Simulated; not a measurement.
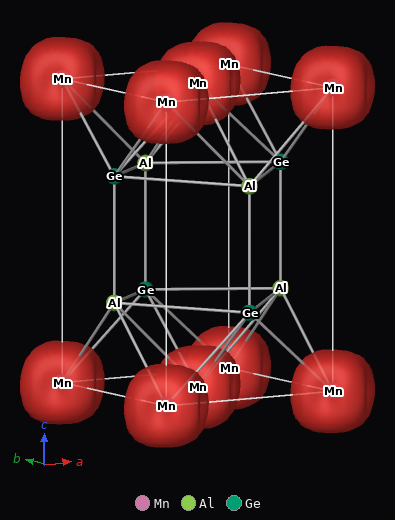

Figure. MnAlGe. Isosurface of the spin density at +0.2 e/Å³ (red), seen at an oblique angle. Sticks mark near contacts.

Space group P4/nmm; changed on purpose from its base cell (volume × 0.91, shape and atoms relaxed); computed pressure about 14 GPa in this cell; spin-polarised.

Method: DFT r2SCAN, scalar-relativistic, plane waves, PAW.

> Describe the spin distribution.

The largest spin moments sit on Mn: +2.3 μB (×2) in one cell of 6 atoms, with smaller moments on other sites: Ge (up to −0.07 μB): parallel moments (a ferromagnetic arrangement) in this solution. The cell of the calculation (6 atoms) carries 4.4 μB of net spin moment.

Timing: the r2SCAN fixed-volume relaxation behind this took 4 min of wall time on one thread of virtual AMD Turin (Zen 5). Shared host; development build.
